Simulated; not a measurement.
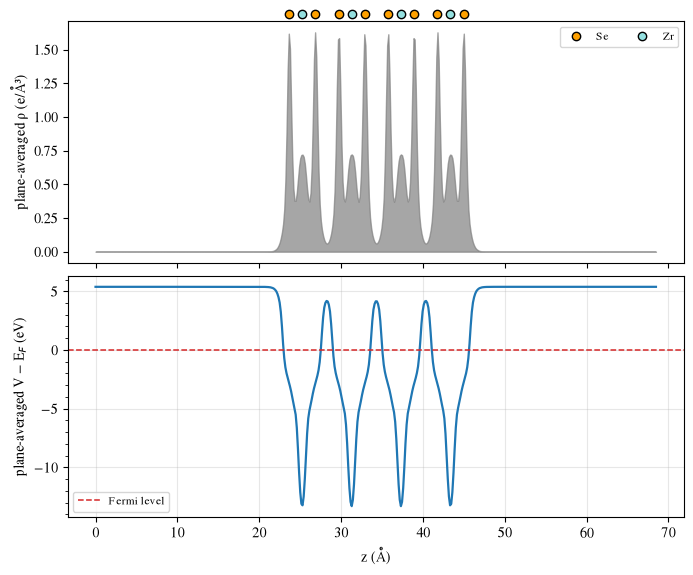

ZrSe2 (slab). Plane average of the electrostatic potential (local pseudopotential plus Hartree) felt by an electron and of the valence charge density (pseudo) across the slab. Circles mark the heights of the atoms.

Theory: DFT PBE+D3(BJ), scalar-relativistic, plane waves, PAW.

In a PAW calculation such maps are meaningful between the atoms, not at the nuclei.

Input file:

```
crystal:
  lattice:
    - [3.7409588451, 0.0, 0.0]
    - [-1.8704794226, 3.2397653944, 0.0]
    - [0.0, 0.0, 68.6109370448]
  atoms:
    - { symbol: Se, position: [0.6666666667, 0.3333333333, 0.3445675538] }
    - { symbol: Zr, position: [0.0, 0.0, 0.367890606] }
    - { symbol: Se, position: [0.3333333333, 0.6666666667, 0.39115521] }
    - { symbol: Se, position: [0.6666666667, 0.3333333333, 0.4327435577] }
    - { symbol: Zr, position: [0.0, 0.0, 0.4560060887] }
    - { symbol: Se, position: [0.3333333333, 0.6666666667, 0.4792667668] }
    - { symbol: Se, position: [0.6666666667, 0.3333333333, 0.5207332332] }
    - { symbol: Zr, position: [0.0, 0.0, 0.5439939113] }
    - { symbol: Se, position: [0.3333333333, 0.6666666667, 0.5672564423] }
    - { symbol: Se, position: [0.6666666667, 0.3333333333, 0.60884479] }
    - { symbol: Zr, position: [0.0, 0.0, 0.632109394] }
    - { symbol: Se, position: [0.3333333333, 0.6666666667, 0.6554324462] }
  periodic: [true, true, false]
basis:
  ecutwfc: 420
kpoints:
  mp_grid: { grid: [12, 12, 1] }
  band_path:
    path:
      - [0.0, 0.0, 0.0]
      - [0.05, 0.0, 0.0]
      - [0.1, 0.0, 0.0]
      - [0.15, 0.0, 0.0]
      - [0.2, 0.0, 0.0]
      - [0.25, 0.0, 0.0]
      - [0.3, 0.0, 0.0]
      - [0.35, 0.0, 0.0]
      - [0.4, 0.0, 0.0]
      - [0.45, 0.0, 0.0]
      - [0.5, 0.0, 0.0]
      - [0.4833333333, 0.0333333333, 0.0]
      - [0.4666666667, 0.0666666667, 0.0]
      - [0.45, 0.1, 0.0]
      - [0.4333333333, 0.1333333333, 0.0]
      - [0.4166666667, 0.1666666667, 0.0]
      - [0.4, 0.2, 0.0]
      - [0.3833333333, 0.2333333333, 0.0]
      - [0.3666666667, 0.2666666667, 0.0]
      - [0.35, 0.3, 0.0]
      - [0.3333333333, 0.3333333333, 0.0]
      - [0.3, 0.3, 0.0]
      - [0.2666666667, 0.2666666667, 0.0]
      - [0.2333333333, 0.2333333333, 0.0]
      - [0.2, 0.2, 0.0]
      - [0.1666666667, 0.1666666667, 0.0]
      - [0.1333333333, 0.1333333333, 0.0]
      - [0.1, 0.1, 0.0]
      - [0.0666666667, 0.0666666667, 0.0]
      - [0.0333333333, 0.0333333333, 0.0]
      - [0.0, 0.5, 0.0]
    npoints: 1
hamiltonian:
  xc: pbe
  dispersion: d3bj
scf:
  occupations: { method: gaussian, width: 0.01 }
  n_extra_bands: 6
output:
  forces: true
  stress: true
  eigenvalues: true
  write_density: true
  write_potential: true
  elf: true
  volumetric_format: npy
```

Launched as:

```sh
dft run input.yaml --threads 8 --pin off --max-ram 22528MiB --backend cpu --events-out ev --progress --plain --runs-dir out
```

### How far above the Fermi level of the calculation is the vacuum level?

5.4 eV.

### What are the slab's thickness and the vacuum gap?

The outermost nuclei are 21.3 Å apart, in 12 atomic planes; the rest of the cell's height, 47.3 Å, is vacuum.

Time and hardware: the run behind this (12 atoms in its input) needed 36 s of wall time on 8 threads of Intel Xeon Platinum 8259CL (Skylake/Cascade Lake), with a peak memory of 4.2 GiB. The host was shared, and the program was a development build.
